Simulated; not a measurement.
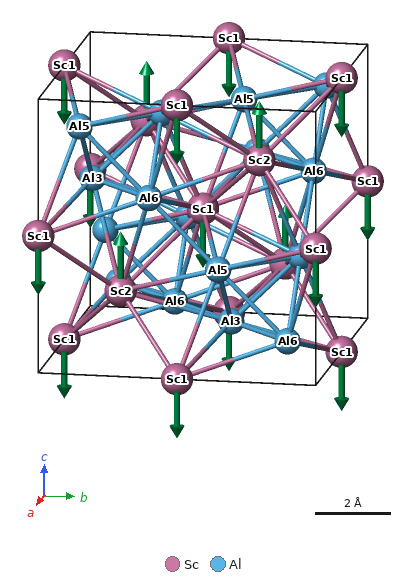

Normal modes of crystalline ScAl2, at the zone centre. The optical levels lie at 176 (×3), 206 (×3), 212 (×3), 271 (×2), 358 (×3), 474 cm⁻¹. One mode is drawn. The green arrows are the displacements of the atoms (eigenvector over the root of the mass), of arbitrary overall length and sign. Style: ball-and-stick. Shown: the conventional cell (4 times the calculation's cell), slightly off an axis. Lengths and directions refer to the drawn axes.

These are results of DFT r2SCAN, scalar-relativistic, plane waves, PAW, not measurements. Settings: plane-wave cutoff 500 eV; k-point mesh 12 × 12 × 12; occupations gaussian; smearing width 0.15 eV; no spin polarisation.

### To which level does it belong?

The level at 206 cm⁻¹. This is the T₂g mode (triply degenerate; one member of the set is drawn), optical level 2 of 6, counted from below, Raman-active by symmetry. The Al atoms stay at rest; atoms of one kind move against one another, with no net shift of their sublattice.

The r2SCAN phonon run behind this took 2.5 min (wall time) on 2 threads of Arm Neoverse V2, with a peak memory of 1.7 GiB. The command was `dft run input.yaml --threads 2 --pin off --max-ram 5120MiB --backend cpu --events-out ev --progress --plain --runs-dir out`. The host was shared with other jobs. The program was a development build.
